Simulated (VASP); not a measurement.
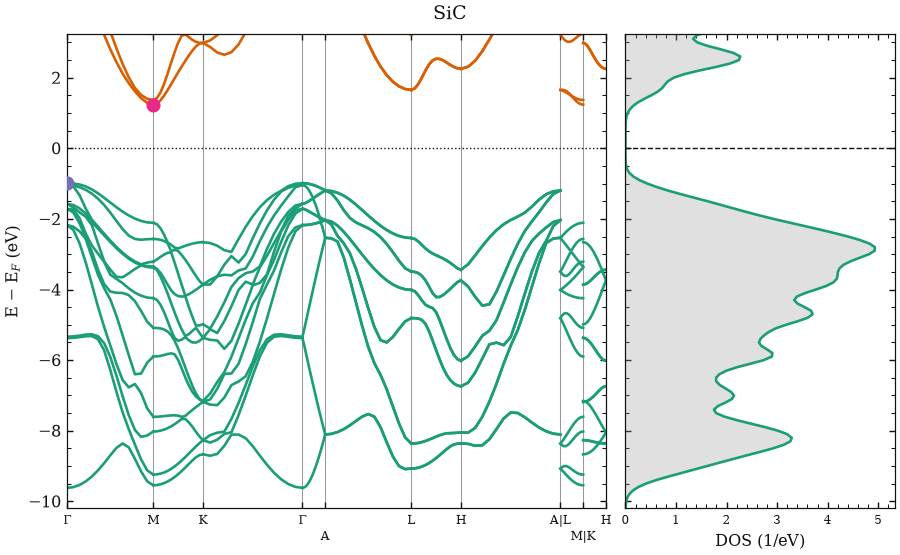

What does this figure show?

Band structure and density of states of SiC, space group P6_3mc, 8 atoms in the cell (a = 3.076 Å, c = 10.071 Å (hexagonal axes)). Method: PBE, VASP PAW PBE potentials, release 64 (Si, C), no spin polarisation, no spin-orbit coupling, 10×10×3 k mesh, 520 eV cutoff (VASP). Energies are counted from the Fermi level. The DOS curve is built from the levels of the k mesh with Gaussians 0.55 eV wide, which also blur the band edges; ripples of that width can come from the mesh.

The bands leave a gap. The gap along this path is 2.23 eV and indirect, from the valence-band top at Γ to the conduction-band bottom at M; the smallest direct gap is 3.35 eV, at M. Two bands meet at the valence-band top at Γ: it is doubly degenerate (spin aside). The next level lies only 0.05 eV lower. The direct gaps are 5.64 eV at K, 5.69 eV at H and 4.20 eV at L.

LDA, GGA and most meta-GGA functionals understate gaps. The cell is at 4 GPa in this functional. The cell is a database's computed one.

The PBE band structure behind this (8 atoms in its input) took 66 s of wall time on one MPI rank of Intel Xeon 6975P-C (Granite Rapids). Command: `mpirun -np 1 vasp_std > vasp.out`. The host was shared with other jobs, which can slow a run.
